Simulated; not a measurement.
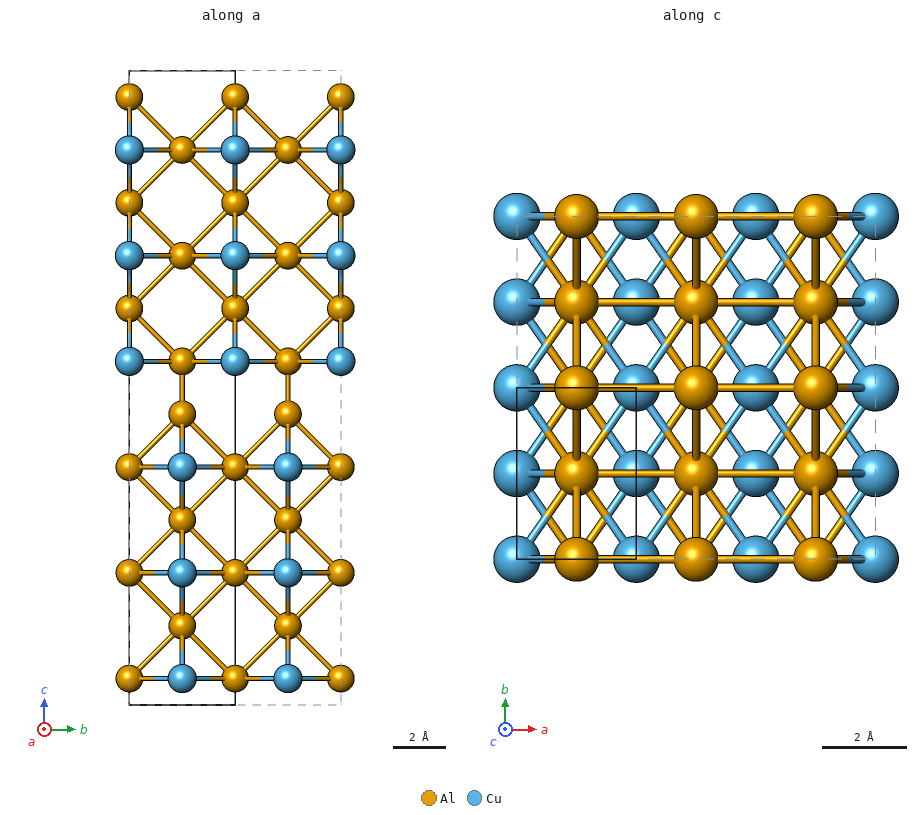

The figure gives a ball-and-stick picture of the atoms, viewed along the a axis and along the c axis. The conventional unit cell (solid box) is repeated to 3×2×1 cells.

Al2Cu, space group Amm2 (No. 38), a = 2.85 Å, b = 4.08 Å, c = 24.51 Å, α = 90.00°, β = 90.00°, γ = 90.00°.

Method used: DFT PBEsol, scalar-relativistic, plane waves, PAW. It ran with E_cut = 420 eV, k-points about 0.14 Å⁻¹ apart, Gaussian smearing of 0.15 eV, no spin polarisation.

### Metal or not?

No gap: in this calculation bands cross the Fermi level.

### How far is the cell from zero pressure?

The computed pressure is 4.9 GPa (compressed: it would expand). The stress isn't hydrostatic: its largest component is 14.4 GPa in size.

The cell started as a structure listed in the Materials Project. The cell was then strained or its atoms displaced on purpose. It was the input of a calculation with the program.

At this level of theory the run's own cell isn't at rest (compressed, at 5 GPa and forces up to 7.0 eV/Å), so its distances can differ from those at equilibrium, the more so the softer the solid.

Run time: the PBEsol single point behind this (9 atoms in its input) took 53 s of wall time on 2 threads of Intel Xeon at 2.7 GHz, with a peak memory of 1.1 GiB. Launch command: `dft run input.yaml --threads 2 --pin off --max-ram 5120MiB --backend cpu --events-out ev --progress --plain --runs-dir out`. The host was shared with other jobs. The program was a development build.
